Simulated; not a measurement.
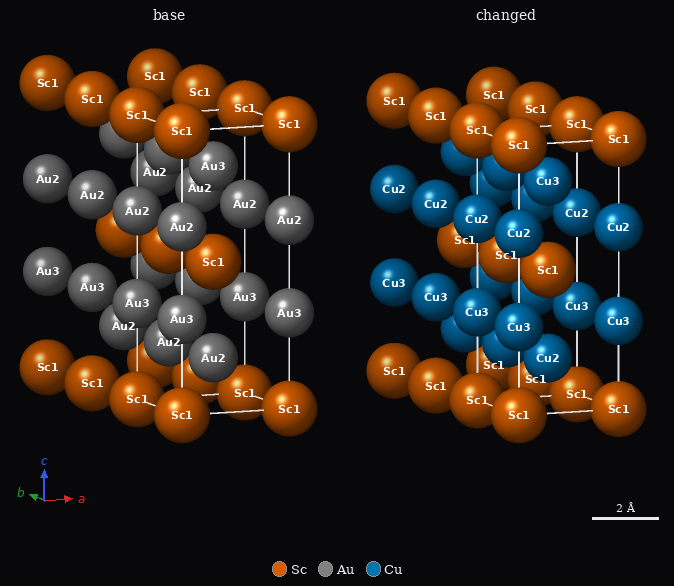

Left: a crystal of ScAu₂ (set up in I4/mmm). Right: the same structure after one change, at the same scale. The picture is a spheres-only view of the conventional cell (2 times the calculation's cell), repeated 1 × 3 × 1 with one cell outlined, seen slightly off an axis. Lengths and directions refer to the drawn axes.

Level of theory: DFT PBE, scalar-relativistic, plane waves, PAW. Set-up: plane-wave cutoff 420 eV; occupations gaussian; smearing width 0.1 eV; no spin polarisation. The k-mesh is chosen for each cell (16×16×16, 18×18×18).

Question: What distinguishes the right structure from the left one?

Answer: Every gold atom is replaced by copper, which gives ScCu2. Cell and atoms are relaxed again (to zero pressure within 0.1 GPa, forces under 0.01 eV/Å).

Question: What does the change do?

Answer: The volume per atom goes from 18.72 to 15.26 Å³. Cell: a = b 3.570 → 3.307 Å (−7.3 %), c 8.815 → 8.371 Å (−5.0 %). Volume −18.5 %. The space group stays I4/mmm (No. 139).

Of two of the runs behind this (PBE cell relaxation; inputs of 3 atoms), the shorter needed 2.1 min of wall time and the longer 2.3 min, on one thread of Intel Xeon Platinum 8375C (Ice Lake), where recorded. Some hosts were shared, so the times are rough. The program was a development build.
